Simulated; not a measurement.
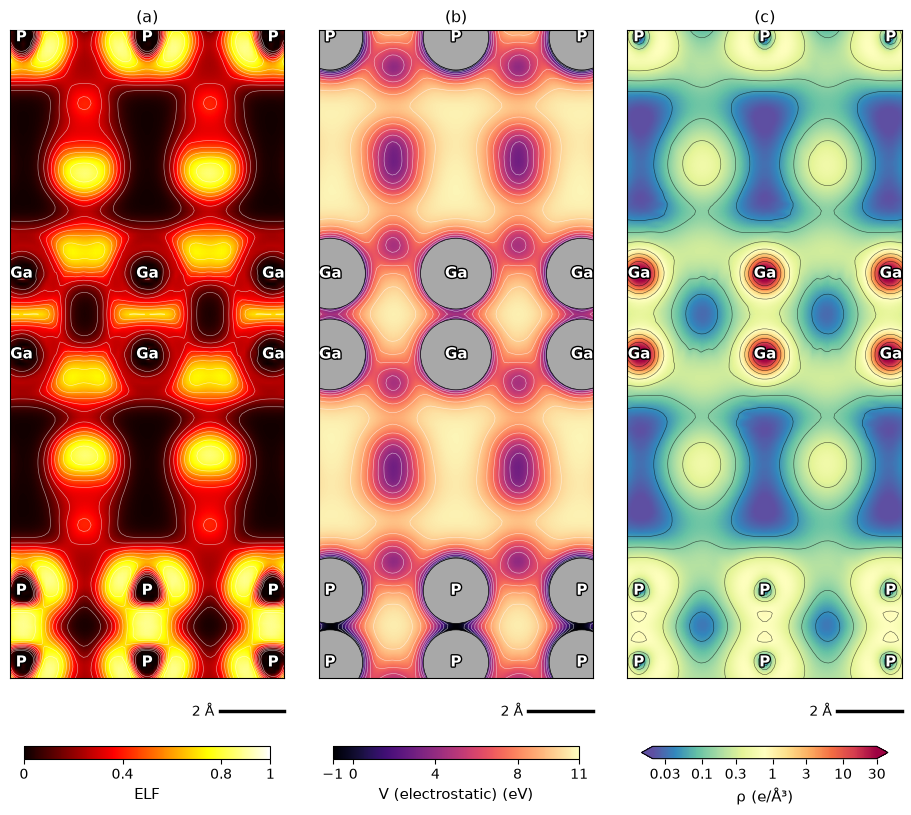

Figure 1: GaP. (a) electron localisation function; (b) electrostatic potential (local pseudopotential plus Hartree) felt by an electron; (c) valence charge density (pseudo) on the (100) plane of the conventional cell. Grey discs cover the atomic cores in the potential map.

Space group R-3m; a cell that goes back to a database of computed crystals (as listed there, or changed since), not necessarily the ambient phase; computed pressure about −5 GPa in this cell.

Theory: DFT LDA, scalar-relativistic, plane waves, PAW.

The density is the valence pseudo-density of a PAW calculation; it isn't the true density close to the nuclei.

Question: What does the map show?

Answer: The plane passes through Ga and P nuclei. P–P (2.21 Å): ρ is about 0.75 e/Å³ halfway; the ELF peaks at about 0.90 between the atoms, as expected for localised, covalent bonding. Ga–Ga (2.49 Å): ρ at the midpoint is about 0.41 e/Å³; the ELF peaks at about 0.70 between the atoms. Between the atoms the lowest density in this plane is 0.02 e/Å³. Outside the cores the potential energy rises away from the atoms and is highest about 2.3 Å from the nearest atoms; its zero is arbitrary.

Question: Does the calculation make it a metal, or give it a gap?

Answer: It is gapped, with a Kohn–Sham gap of 0.71 eV on the k-point mesh (the band edges may lie off the mesh, which would make the gap smaller).

Time and hardware: the LDA single point behind this (4 atoms in its input) took 32 s on one thread of Intel Xeon at 2.7 GHz, with a peak memory of 0.53 GiB. Command: `dft run input.yaml --threads 1 --pin off --max-ram 2560MiB --backend cpu --events-out ev --progress --plain --runs-dir out`. The host was shared, so the time is rough. The program was a development build.
